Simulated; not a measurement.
# Calculations on SbPd

### A change

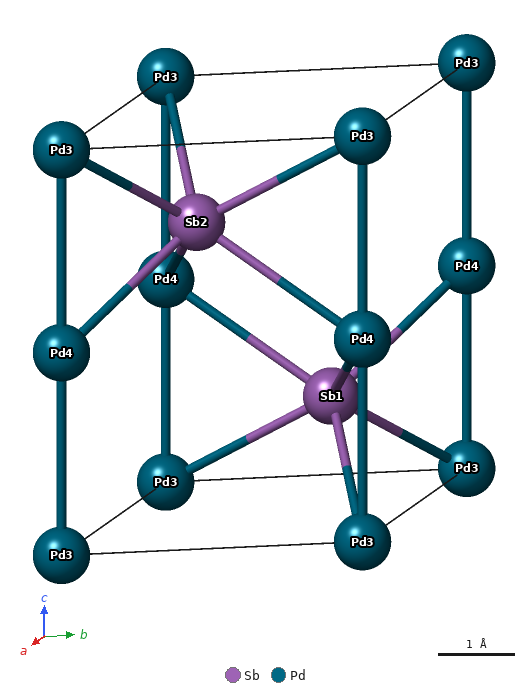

Reference structure: a symmetric starting cell of SbPd. The picture is a ball-and-stick view of the cell of the calculation, seen slightly off an axis.

Level of theory: DFT PBEsol, scalar-relativistic, plane waves, PAW. Set-up: plane-wave cutoff 420 eV; k-point mesh 12 × 12 × 8; occupations gaussian; smearing width 0.1 eV; no spin polarisation.

The variant: The cell is strained by −0.6 % along c and +0.9 % across it (volume +1.3 %), the atoms keeping their fractional coordinates. No relaxation follows. The starting cell wasn't computed here and needn't be at equilibrium, so pressure and forces aren't due to the change alone.

What is the effect?

Answer. Near-neighbour distances before and after: Pd–Pd 2.791 → 2.775 Å, Pd–Sb 2.733 → 2.748 Å. The space group stays P6_3/mmc (No. 194). The pressure is −0.7 GPa (not all of it need come from the change, since the unchanged cell can be under pressure at this level too). The principal stresses (compression positive) are −0.2 GPa along c and −1.0 GPa across it. All forces vanish by symmetry.

### A change

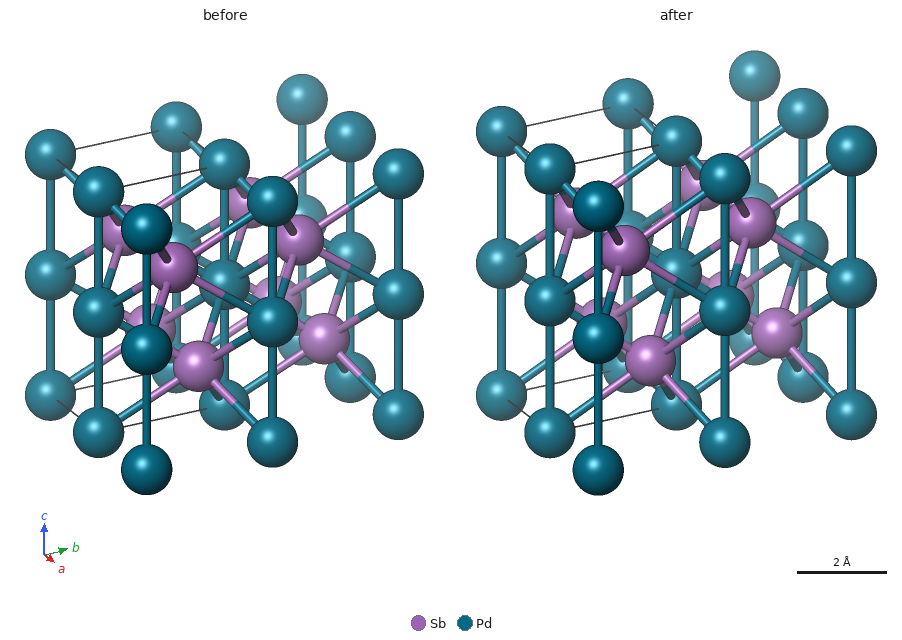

Left: a symmetric starting cell of SbPd. Right: the same structure after one change, at the same scale. Style: ball-and-stick. Shown: the cell of the calculation, repeated 2 × 2 × 1 with one cell outlined, slightly off an axis.

Computed with DFT PBEsol, scalar-relativistic, plane waves, PAW. Settings: plane-wave cutoff 420 eV; k-point mesh 12 × 12 × 8; occupations gaussian; smearing width 0.1 eV; no spin polarisation.

Question: Which change leads from the left to the right?

Answer: The cell is strained by +9.6 % along c and +0.6 % across it (volume +10.9 %), the atoms keeping their fractional coordinates. No relaxation follows. The starting cell wasn't computed here and needn't be at equilibrium, so pressure and forces aren't due to the change alone.

Question: And its effect?

Answer: The pressure is −8.8 GPa (not all of it need come from the change, since the unchanged cell can be under pressure at this level too). The principal stresses (compression positive) are −12.3 GPa along c and −7.1 GPa across it. All forces vanish by symmetry. Near-neighbour distances before and after: Pd–Pd 2.791 → 3.059 Å, Pd–Sb 2.733 → 2.816 Å. The space group stays P6_3/mmc (No. 194).

### Distortion

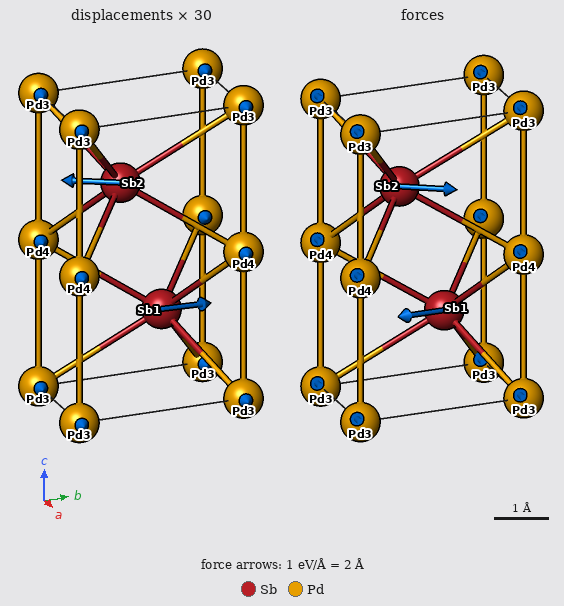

Left: a symmetric starting cell of SbPd, with blue arrows for the displacements applied to it (without the part that the change of the cell carries along). Right: the displaced structure with the computed forces. Besides, the cell is strained by −0.8 % along [1 2 0], −2.0 % along c, −2.7 % along a (volume −5.4 %). The picture is a ball-and-stick view of the cell of the calculation, seen slightly off an axis.

Level of theory: DFT PBEsol, scalar-relativistic, plane waves, PAW. Set-up: plane-wave cutoff 420 eV; k-point mesh 10 × 10 × 8; occupations gaussian; smearing width 0.1 eV; no spin polarisation.

Describe the distortion and the response.

Answer. Atoms are displaced by up to 0.04 Å (root mean square over those that move 0.03 Å) relative to the cell: Pd3 0.02 Å along +a, Sb2 0.04 Å along [−1 −1 0]. No relaxation follows. The starting cell wasn't computed here and needn't be at equilibrium, so pressure and forces aren't due to the change alone. Some distances before and after: Pd–Sb 2.733 → 2.635 to 2.733 Å, Pd–Pd 2.791 → 2.736 Å. The space group (tolerance 0.01 Å) goes from P6_3/mmc (No. 194) to Ama2 (No. 40). The pressure is 9.2 GPa (not all of it need come from the change, since the unchanged cell can be under pressure at this level too). The principal stresses (compression positive) are 11.9 GPa along a, 8.9 GPa along c, 6.7 GPa along [1 2 0]. The largest forces, 0.58 eV/Å, act on Sb1 and Sb2; on Sb2 it points along [1 1 0]. The forces point straight back along the displacements (cosine −0.99).

Cost: 3 timed runs behind this (PBEsol single point; inputs of 4 atoms) needed 26 to 63 s of wall time each, on one thread (processor not recorded). Launch command: `dft run input.yaml --threads 1 --pin off --max-ram 1331MiB --backend cpu --events-out ev --progress --plain --runs-dir out`. The program was a development build.
